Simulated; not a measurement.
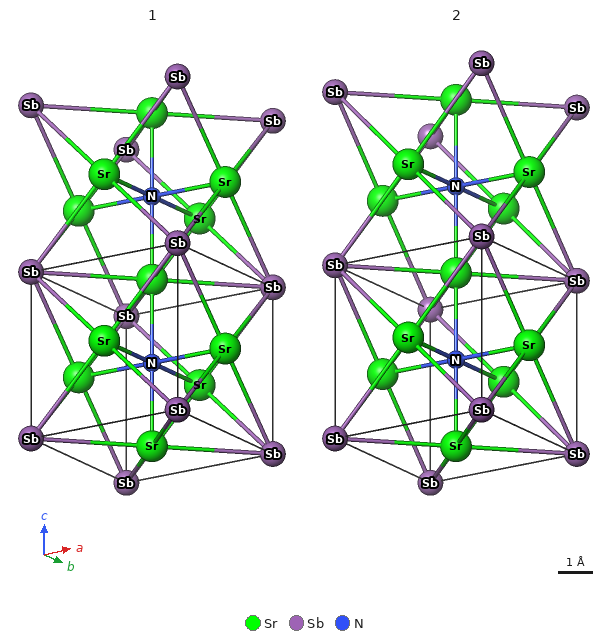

Two geometries of crystalline Sr₃SbN (built on the database structure type) at its r2SCAN-relaxed geometry: one is the relaxed structure, the other was perturbed away from it. Style: ball-and-stick. Shown: the cell of the calculation, repeated 1 × 1 × 2 with one cell outlined, from a free direction.

Method: DFT, r2SCAN, plane waves, PAW. (plane-wave cutoff 500 eV; k-point mesh 6 × 6 × 6; occupations fixed; no spin polarisation)

### Which is the distorted one, and what does the distortion cost?

Structure 2 is the perturbed one. The cell is strained by +4.0 % along c and none across it (volume +4.0 %). The atoms were relaxed with r2SCAN under that strain, and this is a single point on that geometry. Energy change: +13.5 meV per atom. The pressure goes from 0.0 to −1.7 GPa. The principal stresses (compression positive) are −3.6 GPa along c and −0.8 GPa across it. All forces vanish by symmetry. Some distances before and after: N–Sr 2.593 → 2.593 to 2.696 Å, Sb–Sr 3.667 → 3.667 to 3.741 Å. The space group (tolerance 0.01 Å) goes from Pm-3m (No. 221) to P4/mmm (No. 123).

Of two timed runs behind this (r2SCAN single point; inputs of 5 atoms), the shorter took 4.7 s of wall time and the longer 8.9 s, on 4 threads of Arm Neoverse V1. Launch command: `dft run input.yaml --threads 4 --pin off --max-ram 4608MiB --backend cpu --events-out ev --progress --plain --runs-dir out`. The hosts were shared with other jobs. The program was a development build.
